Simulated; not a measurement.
# Single-point calculation of AlGaAs2

System: AlGaAs2 (Cm, 12 atoms in the cell).
Method: DFT r2SCAN, scalar-relativistic, plane waves, PAW, no spin polarisation.

The structure derives from a Materials Project entry. It belongs to a series of runs on one base structure; here: the crystal opened by -0.15 A across the cut. Figures and captions count atoms from 1; the log counts them from 0 in places.

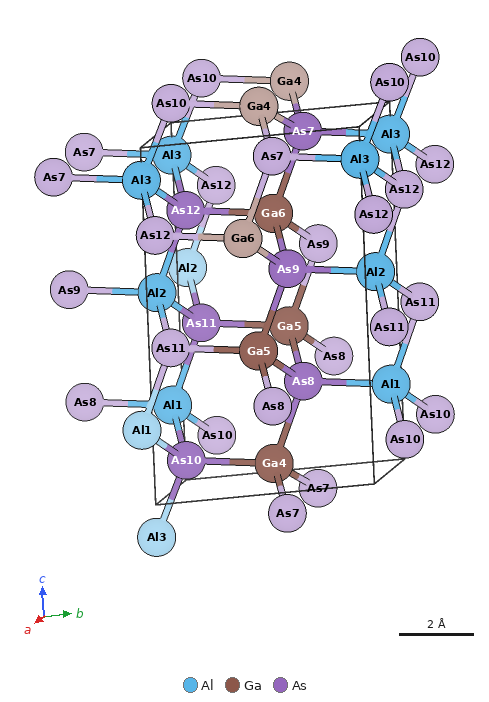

The structure as given in the input (ball-and-stick view of the cell of the calculation, seen slightly off an axis; neighbours outside the cell are drawn fainter; atoms are numbered from 1 in the order of the input). An atom can appear more than once, as a periodic image. Near neighbours in the periodic cell (some may lie outside the picture): Al has 4 As at 2.32 to 2.46 Å; Ga has 4 As at 2.38 to 2.46 Å; As has 1 Al at 2.46 Å and 3 Ga at 2.38 to 2.46 Å; As has 3 Al at 2.32 to 2.45 Å and 1 Ga at 2.46 Å.

The input:
```yaml
crystal:
  lattice:
    - [2.0056614335, -3.4739075056, 0.0]
    - [2.0056614335, -1.1579691685, -6.5458783057]
    - [9.9003894534, 3.400054179, -0.0261293814]
  atoms:
    - { symbol: Al, position: [0.3317767053, -0.0002047226, 0.232501312] }
    - { symbol: Al, position: [0.6633129794, -0.0015550362, 0.5707790773] }
    - { symbol: Al, position: [0.9948492536, -0.0029053498, 0.9090568426] }
    - { symbol: Ga, position: [0.6665013298, 0.4993597246, 0.0634876158] }
    - { symbol: Ga, position: [-0.001962396, 0.4980094109, 0.4017653811] }
    - { symbol: Ga, position: [0.3295738781, 0.4966590973, 0.7400431464] }
    - { symbol: As, position: [0.1614049478, 0.6216696657, 0.9513704387] }
    - { symbol: As, position: [0.4983323995, 0.624370293, 0.2748149081] }
    - { symbol: As, position: [0.8298686736, 0.6230199793, 0.6130926734] }
    - { symbol: As, position: [0.8331297525, 0.1237708063, 0.1058196886] }
    - { symbol: As, position: [0.1646660267, 0.1224204927, 0.4440974539] }
    - { symbol: As, position: [0.4962023009, 0.1210701791, 0.7823752192] }
basis:
  ecutwfc: 500
kpoints:
  mp_grid: { grid: [7, 4, 3] }
hamiltonian:
  xc: r2scan
scf:
  occupations: { method: gaussian, width: 0.05 }
output:
  forces: true
  stress: true
  eigenvalues: true
  write_density: true
  write_potential: true
  elf: true
  volumetric_format: npy
```

Machine: 2 threads of Oxide Virtual Turin-like (Zen 5), 32 GiB of memory available, shared host.

Command:
```bash
dft run input.yaml --threads 2 --pin off --max-ram 5120MiB --backend cpu --events-out ev --progress --plain --runs-dir out
```

Log:
```
Warning: crystal.symmetry: narrowed to the stabiliser of the k-point mesh — unitary ops 2 → 1; excluded 1 operation that carries a point of the 7×4×3 mesh (shift [0, 0, 0]) off the mesh (the run samples exactly the mesh kpoints.mp_grid names, as under crystal.symmetry.detect: false, and its converged state has the mesh's symmetry, not the crystal's; ε∞, the Born charges and the force constants of a linear response (`dielectric:` by the response, `phonons.method: dfpt`) are averaged over those of the crystal's operations that the state keeps within a tolerance, where `mesh_tensors`, `unaveraged_element` or `gamma_mean_max_change_ev_ang2` stands beside them; a row that `dielectric.field_direction` solves alone is averaged likewise, with nothing beside; a Γ-centred mesh of equal divisions is mapped onto itself by every operation and keeps the whole group, as does a half-shifted one under kpoints.further_shifts: images)
Engine: dft, x86_64-unknown-linux-gnu
Pseudopotentials: kind: paw
Pseudopotential: Al, paw, valence charge 3, recommended cutoff 500 eV (meta_gga), Al.paw
Pseudopotential: Ga, paw, valence charge 13, recommended cutoff 500 eV (meta_gga), Ga.paw
Pseudopotential: As, paw, valence charge 15, recommended cutoff 500 eV (meta_gga), As.paw
Functional definition: r2SCAN
  parameter k0 = 0.174
  parameter k1 = 0.065
  parameter a1 = 4.9479
  exchange = r2scan_x(k0 = k0, k1 = k1, a1 = a1)
  correlation = r2scan_c
Crystal: 12 atoms, lattice volume = 269.650 Å³
Basis set: ecut = 500 eV, 6833 PW (Γ), exchange–correlation on 120×216×320 points (64 copies of the dense FFT grid, shifted against one another)
Bands: 83, of which v1, the nominal top of the filled ones, is band 69 counted from 1 (68 counted from 0)
Symmetry: 1 space group operations
k-points: 43 of 84 (time reversal used)
Non-local potential: Al, projectors of the file, l = 0: 2, l = 1: 2, l = 2: 1
Non-local potential: Ga, projectors of the file, l = 0: 2, l = 1: 2, l = 2: 3, l = 3: 1
Non-local potential: As, projectors of the file, l = 0: 2, l = 1: 2, l = 2: 3, l = 3: 1
PAW form: soft (Blöchl's): semilocal exchange-correlation on the pseudo side does not see the compensation charge
PAW frozen core: Al, regenerated for the run's functional (the file was generated under x = pbe(κ = 0.804, μ = 0.2195149727645171), c = pbe(β = 0.06672455060314922))
PAW frozen core: Ga, regenerated for the run's functional (the file was generated under x = pbe(κ = 0.804, μ = 0.2195149727645171), c = pbe(β = 0.06672455060314922))
PAW frozen core: As, regenerated for the run's functional (the file was generated under x = pbe(κ = 0.804, μ = 0.2195149727645171), c = pbe(β = 0.06672455060314922))
PAW one-centre angular grid: Al, 302 points (default); XC on 160 Gauss nodes
PAW one-centre angular grid: Ga, 590 points (default); XC on 160 Gauss nodes
PAW one-centre angular grid: As, 590 points (default); XC on 160 Gauss nodes
Initial density: superposition of atomic densities (neutral atoms: chi_scale 0, normalization atom), corrected by the library's trained network
Initial wavefunctions: pseudopotential atomic-orbital guess
Functional: x = r2scan, c = r2scan; τ floored in thin density (d = 2e-4 eV/Å³)
SCF iter   1: F=—  HF=-42185.730332 eV  |F-HF|=—  |Δ(HF+E_count)|=         —  Δρ=6.17e-3  dr2=7.53e-2  dr2_τ=4.19e-2  ethr=1.77e-3  ⟨swp⟩=6.7  Hψ=13723  notcnv=0  defer=28
preconditioner: auto → Resta (q_TF=auto, 2.440 Å⁻¹)  ε∞=3.3  [insulator: Δε(μ)=1.286 eV  Ē_g=13.242 eV  σ=0.050 eV  W_gap=1.00  n_scr=70 (ndim 8)  ℏωp=20.0 eV  f_vac=0.036  D(μ)=0.00/eV (n_scr^D=0)  ε∞_Penn≈3.3]
SCF iter   2: F=—  HF=-42185.821350 eV  |F-HF|=—  |Δ(HF+E_count)|=   9.10e-2  Δρ=2.04e-3  dr2=1.39e-2  dr2_τ=1.81e-4  ethr=5.46e-5  ⟨swp⟩=3.0  Hψ=7561  notcnv=0  defer=320
SCF iter   3: F=—  HF=-42185.819134 eV  |F-HF|=—  |Δ(HF+E_count)|=   2.22e-3  Δρ=1.54e-3  dr2=5.40e-3  dr2_τ=3.93e-5  ethr=1.01e-5  ⟨swp⟩=2.1  Hψ=4800  notcnv=0  defer=320
SCF iter   4: F=—  HF=-42185.818809 eV  |F-HF|=—  |Δ(HF+E_count)|=   3.25e-4  Δρ=2.55e-4  dr2=1.51e-4  dr2_τ=5.61e-6  ethr=3.91e-6  ⟨swp⟩=2.1  Hψ=4899  notcnv=0  defer=320
SCF iter   5: F=—  HF=-42185.818768 eV  |F-HF|=—  |Δ(HF+E_count)|=   4.11e-5  Δρ=1.27e-4  dr2=3.90e-5  dr2_τ=7.59e-7  ethr=1.09e-7  ⟨swp⟩=2.0  Hψ=6216  notcnv=0  defer=320
SCF iter   6: F=—  HF=-42185.818757 eV  |F-HF|=—  |Δ(HF+E_count)|=   1.04e-5  Δρ=3.90e-5  dr2=6.87e-6  dr2_τ=7.57e-8  ethr=2.83e-8  ⟨swp⟩=2.0  Hψ=4949  notcnv=0  defer=320
SCF iter   7: F=—  HF=-42185.818759 eV  |F-HF|=—  |Δ(HF+E_count)|=   1.86e-6  Δρ=1.14e-5  dr2=5.70e-7  dr2_τ=2.80e-9  ethr=4.98e-9  ⟨swp⟩=2.0  Hψ=4027  notcnv=0  defer=320
SCF iter   8: F=-42185.818759 eV  HF=-42185.818759 eV  |F-HF|=9.29e-8  |Δ(HF+E_count)|=   1.96e-7  Δρ=4.31e-6  dr2=4.96e-8  dr2_τ=6.48e-10  ethr=7.25e-11  ⟨swp⟩=14.9  Hψ=31938  notcnv=0
SCF 1 converged in 8 iterations: F = -42185.818759 eV  dr2 = 4.96e-8
  greatest PAW one-centre occupation: 0.999 electrons in one spin orbital (limit 2), on the As atom at site 7 (counted from 0), in its partial waves of l = 2
SCF converged after 8 iterations
Free energy (F): -42185.818759 eV
Harris-Foulkes:  -42185.818759 eV  (|F-HF|=9.29e-8)
Internal energy: -42185.818759 eV  (E = F + TS)
E sigma→0 (E₀):  -42185.818759 eV
Fermi energy:    7.897829 eV
--- Per-component energies (eV) ---
  E_band       = -1834.834409
  E_kinetic    = 1038.618603
  E_local      = -19141.782249  (includes V_loc(G=0)·N_el)
  E_nonlocal   = -2708.716962
  E_hartree    = 9843.820973
  E_xc         = -744.592390
  E_vxc        = -780.232474  (∫ρ·V_xc dr)
  E_paw        = -18520.107726  (= ΣΔE_a)
  E_vpaw       = 30.453417  (= ΣTr[D̂ρ^β])
  E_aug_tail   = -0.000155  (compensation charges beyond the density's cutoff)
  E_vtau       = 39.184012  (kinetic-family band-sum trace: ∫τ·v_τ [+ j·A + Jᵃ·Aᵃ] dr)
  E_ewald      = -11942.174873
  E_core_change = -10.883980  (= ΣΔE_core)
  E_smearing   = -0.000000  (= −TS)
  E_closure    = 0.000000  (closes the sum)
  Σ components = -42185.818759   (vs F -42185.818759, Δ=0.00e0)
--- Forces (eV/Å), atoms counted from 1 ---
  atom   1  Al     0.09171084     0.05319997     0.00996178
  atom   2  Al     0.01378553     0.00831408    -0.03869606
  atom   3  Al    -0.90058572    -0.51964867     0.21114952
  atom   4  Ga     0.59370274     0.34322427     0.39112210
  atom   5  Ga     0.01089632     0.00659223    -0.01608920
  atom   6  Ga    -0.06497889    -0.03719008    -0.01524220
  atom   7  As    -0.64637812    -0.37379911    -0.36499402
  atom   8  As     0.07872495     0.04518329     0.06045563
  atom   9  As     0.00327526     0.00155555     0.03206934
  atom  10  As     0.94720874     0.54676038    -0.32565686
  atom  11  As    -0.02354905    -0.01398547    -0.00301387
  atom  12  As    -0.10381480    -0.06020601     0.05893563
  max |Σ_I F_I| component: 2.20e-6 eV/Å
--- Stress (GPa, compression-positive) ---
        2.100553       0.637316      -0.116553
        0.637324       1.363452      -0.065180
       -0.116551      -0.065194       0.531216
  P = ⅓ Tr σ = 1.3317 GPa (13.317 kbar)
--- Band table (eV; the first three rows and the last of 43) ---
  k-point 0: bands = ["-28.4503", "-28.4475", "-28.4227", "-28.4195", "-28.4137", "-28.3078", "-28.3073", "-28.2928", "-28.2927", "-28.2853", "-28.2820", "-28.2818", "-28.2728", "-28.2692", "-28.2679", "-28.2029", "-28.1939", "-28.1908", "-28.1727", "-28.1717", "-28.1479", "-28.1357", "-28.1344", "-28.1279", "-28.1161", "-28.1154", "-28.1148", "-28.1133", "-28.0932", "-28.0927", "-8.0585", "-7.9986", "-7.9767", "-7.9162", "-7.9117", "-7.8896", "-7.8742", "-7.8643", "-7.8418", "-7.8401", "-7.8146", "-7.7876", "-7.7766", "-7.7649", "-7.7553", "-5.7173", "-4.6643", "-4.5159", "-4.0367", "-3.5023", "-3.4140", "0.8336", "1.1809", "1.2224", "2.8080", "2.9219", "3.2420", "3.3452", "5.0933", "5.2628", "5.4667", "5.5226", "5.5772", "5.6924", "6.0929", "6.1642", "7.0993", "7.1024", "7.2185", "8.5772", "9.6344", "9.7258", "9.8612", "10.2319", "10.3513", "11.3856", "11.5290", "11.5553", "11.7008", "11.7338", "12.1462", "12.2886", "13.0937"]
  k-point 1: bands = ["-28.4503", "-28.4475", "-28.4227", "-28.4195", "-28.4137", "-28.3078", "-28.3073", "-28.2928", "-28.2927", "-28.2853", "-28.2820", "-28.2818", "-28.2728", "-28.2692", "-28.2679", "-28.2029", "-28.1939", "-28.1908", "-28.1727", "-28.1717", "-28.1479", "-28.1357", "-28.1345", "-28.1279", "-28.1161", "-28.1154", "-28.1148", "-28.1133", "-28.0932", "-28.0927", "-8.0588", "-7.9985", "-7.9766", "-7.9151", "-7.9109", "-7.8894", "-7.8728", "-7.8676", "-7.8420", "-7.8410", "-7.8142", "-7.7876", "-7.7765", "-7.7650", "-7.7552", "-5.6004", "-5.1515", "-3.9924", "-3.9373", "-3.6725", "-3.4715", "0.9234", "0.9827", "1.1935", "1.8901", "3.6622", "3.9353", "4.3369", "4.5728", "5.0264", "5.2271", "5.2806", "5.5773", "5.8977", "6.0032", "6.1997", "6.3311", "6.8003", "6.9087", "9.4714", "9.6771", "9.9001", "10.0549", "10.4044", "10.6344", "11.1707", "11.2793", "11.9672", "11.9782", "12.1219", "12.1887", "12.5961", "12.8706"]
  k-point 2: bands = ["-28.4503", "-28.4475", "-28.4227", "-28.4195", "-28.4137", "-28.3078", "-28.3073", "-28.2928", "-28.2927", "-28.2853", "-28.2820", "-28.2818", "-28.2728", "-28.2692", "-28.2679", "-28.2029", "-28.1939", "-28.1908", "-28.1727", "-28.1717", "-28.1479", "-28.1357", "-28.1344", "-28.1279", "-28.1161", "-28.1154", "-28.1148", "-28.1133", "-28.0932", "-28.0927", "-8.0589", "-7.9993", "-7.9767", "-7.9164", "-7.9118", "-7.8896", "-7.8740", "-7.8646", "-7.8418", "-7.8401", "-7.8146", "-7.7876", "-7.7766", "-7.7649", "-7.7553", "-5.5517", "-4.6216", "-4.3794", "-4.2960", "-3.8640", "-3.4132", "1.1079", "1.4154", "1.5566", "2.3751", "2.6395", "3.6848", "4.0535", "4.7962", "5.1071", "5.1431", "5.4959", "5.7253", "6.1284", "6.2218", "6.2575", "6.3099", "6.9119", "7.0397", "9.0364", "9.1710", "9.3466", "9.7234", "10.1512", "10.2921", "10.6453", "11.6861", "11.8294", "11.8806", "11.9608", "12.1581", "12.2467", "12.3860"]
  k-point 42: bands = ["-28.4489", "-28.4481", "-28.4230", "-28.4193", "-28.4135", "-28.3077", "-28.3067", "-28.2932", "-28.2915", "-28.2848", "-28.2821", "-28.2819", "-28.2725", "-28.2696", "-28.2678", "-28.2025", "-28.1936", "-28.1912", "-28.1721", "-28.1717", "-28.1475", "-28.1356", "-28.1349", "-28.1275", "-28.1158", "-28.1150", "-28.1147", "-28.1137", "-28.0931", "-28.0921", "-8.0695", "-8.0013", "-7.9711", "-7.9285", "-7.9040", "-7.9028", "-7.8654", "-7.8588", "-7.8395", "-7.8365", "-7.8135", "-7.7871", "-7.7803", "-7.7651", "-7.7561", "-4.0511", "-3.9516", "-3.8292", "-3.7244", "-3.6908", "-3.2854", "0.6185", "0.8953", "0.9613", "1.7619", "1.8401", "1.9015", "3.5180", "3.6053", "4.2132", "4.5173", "4.6784", "4.7160", "4.8209", "4.9045", "4.9519", "5.6894", "5.8307", "5.9168", "9.1505", "9.3189", "9.9580", "10.1240", "10.2456", "10.4661", "10.6228", "11.6135", "11.8701", "12.1098", "12.7601", "13.0056", "13.1887", "13.4269"]
```

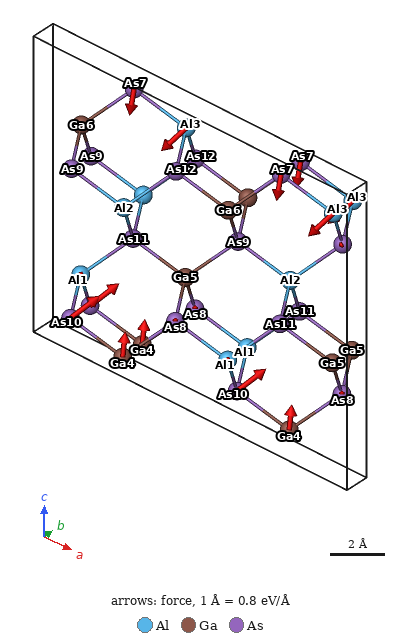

Forces on the atoms as red arrows (ball-and-stick view of the cell 2 times as large as that of the calculation, set on its symmetry axes, seen slightly off an axis; atoms are numbered from 1 in the order of the input); the smallest are left out. The largest act on As10 (1.14 eV/Å); Al3 (1.06 eV/Å); As7 (0.83 eV/Å); Ga4 (0.79 eV/Å). The geometry is not a stationary point of this energy.

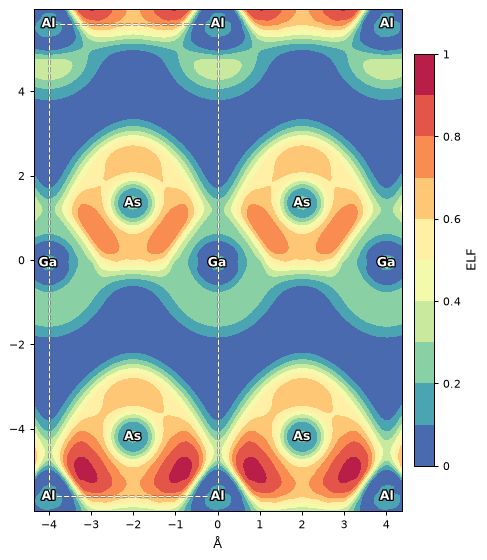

Electron localisation function on the (100) plane of the conventional cell. The section cuts through Al, Ga and As sites. Al–As (2.45 Å): the ELF peaks at about 0.95 between the atoms (a shared electron pair). Ga–As (2.46 Å): the ELF peaks at about 0.80 between the atoms, which marks a shared electron pair. The fields are those of the smooth PAW valence density.

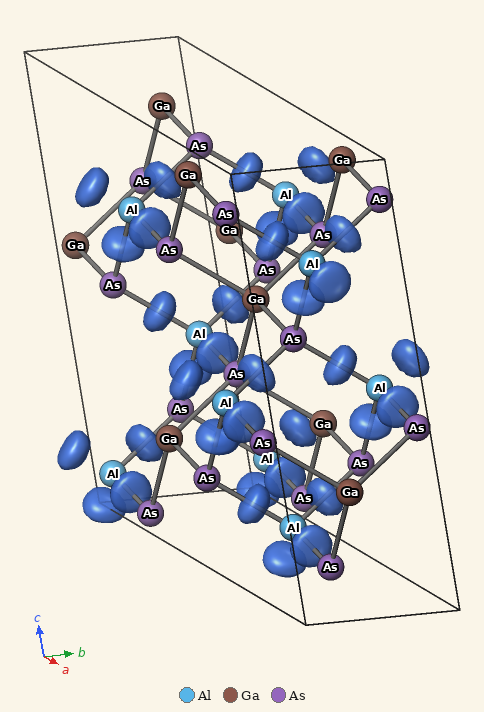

Isosurface of the electron localisation function at 0.85 (blue), seen slightly off an axis. Core shells and regions of very low density are left out. Sticks mark near contacts. The outline is the cell set on symmetry axes. The ELF exceeds this value in 24 regions between bonded Al–As atoms (shared pairs), counted in one cell of 24 atoms. Profiles from the grid: Al–As (2.32 Å): the ELF is about 0.90 at the midpoint. Ga–As (2.38 Å): the ELF peaks at about 0.80 between the atoms (a shared electron pair).

Results in brief:

- outcome: converged
- space group (tolerance 0.01 Å): Cm (8)
- electrons treated: 138
- free energy: −42185.8188 eV
- Fermi energy: 7.898 eV
- gap on the k-point mesh: 1.36 eV
- pressure: 1.33 GPa
- largest force (length of the vector): 1.141 eV/Å
- wall time: 66 s (CPU time 2.2 min)
- peak memory: 1.5 GiB

Remarks:

The program warns: the k-point mesh lowers the symmetry that the run can use.
